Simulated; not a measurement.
Input of the run:

```yaml
crystal:
  lattice:
    - [-1.6, 1.6, 3.9305]
    - [1.6, -1.6, 3.9305]
    - [1.6, 1.6, -3.9305]
  atoms:
    - { symbol: Mo, position: [0.0, 0.0, 0.0] }
    - { symbol: Si, position: [0.667, 0.667, 0.0] }
    - { symbol: Si, position: [0.333, 0.333, 0.0] }
hamiltonian:
  xc: pbesol
  pseudopotentials: { kind: paw_fr }
magnetization:
  noncollinear: true
  spin_orbit: true
kpoints:
  mp_grid: { grid: [12, 12, 12] }
  band_path:
    path:
      - [[0.0, 0.0, 0.0], [0.0, 0.0, 0.5], [-0.0828541695, 0.0828541695, 0.5], [-0.2914270847, 0.2914270847, 0.2914270847], [0.0, 0.0, 0.0], [0.5, 0.5, -0.5], [0.2914270847, 0.7085729153, -0.2914270847], [0.0, 0.5, 0.0], [0.25, 0.25, 0.25], [0.5, 0.5, -0.0828541695], [0.5, 0.5, -0.5]]
      - [[0.0, 0.0, 0.5], [0.25, 0.25, 0.25]]
    npoints: 14
scf:
  occupations: { method: fermi_dirac, width: 0.05 }
  n_extra_bands: 7
output:
  forces: true
  stress: true
  eigenvalues: true
  fatbands: true
```

System: MoSi$_{2}$, space group I4/mmm, 3 atoms in the primitive cell.

PBEsol, built-in PAW, spin-orbit coupling, no magnetisation, 12×12×12 k mesh, 420 eV cutoff, Fermi-Dirac smearing of 0.05 eV.

What does the calculation give for the electronic structure? The path is Γ–X–Y–Σ–Γ–Z–Σ1–N–P–Y1–Z|X–P.

A metal: 4 spinor bands cross the Fermi level along this path (the two partners of a degenerate pair count as two). The last band that the electron count would fill rises to 0.51 eV above the Fermi level between Γ and Z, leaving holes there, and the next band dips to 0.49 eV below it between Y1 and Z, holding electrons: an overlap of 1.00 eV. Bands cross the Fermi level on Γ–X, Σ–Γ, Γ–Z, Z–Σ1 and Y1–Z, and not on X–Y, Y–Σ, Σ1–N, N–P, P–Y1 and X–P. At Y1 the nearest levels lie 1.73 eV below and 1.75 eV above the Fermi level.

The PAW data sets were made with another functional. In reduced coordinates of the cell that was run, X is (0, 0, 0.5), Y is (−0.083, 0.083, 0.5), Σ is (−0.291, 0.291, 0.291), Z is (0.5, 0.5, −0.5), Σ1 is (0.291, 0.709, −0.291), N is (0, 0.5, 0), P is (0.25, 0.25, 0.25) and Y1 is (0.5, 0.5, −0.083).

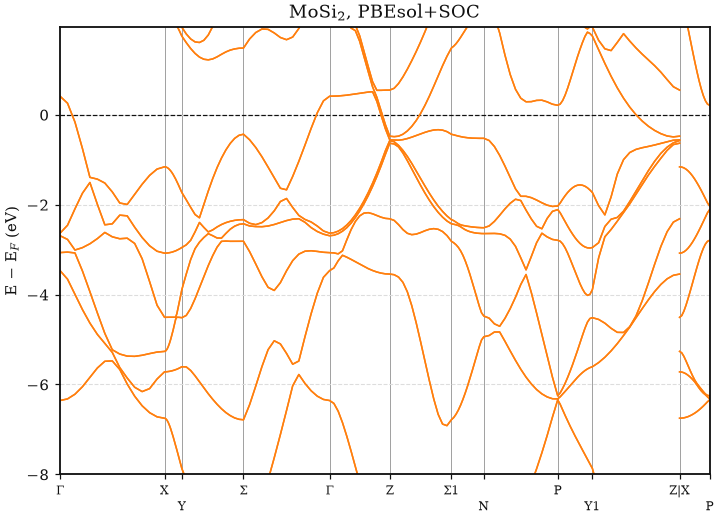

Band structure. Energies are counted from the Fermi level.

The PBEsol band structure with spin-orbit coupling behind this (3 atoms in its input) took 31 s (wall time) on 2 threads of AMD EPYC 7R43 (Zen 3), with a peak memory of 0.7 GiB. Command: `dft run input.yaml --threads 2 --pin off --max-ram 5632MiB --backend cpu --events-out ev --progress --plain --runs-dir out`. The host was shared with other jobs. The program was a development build.
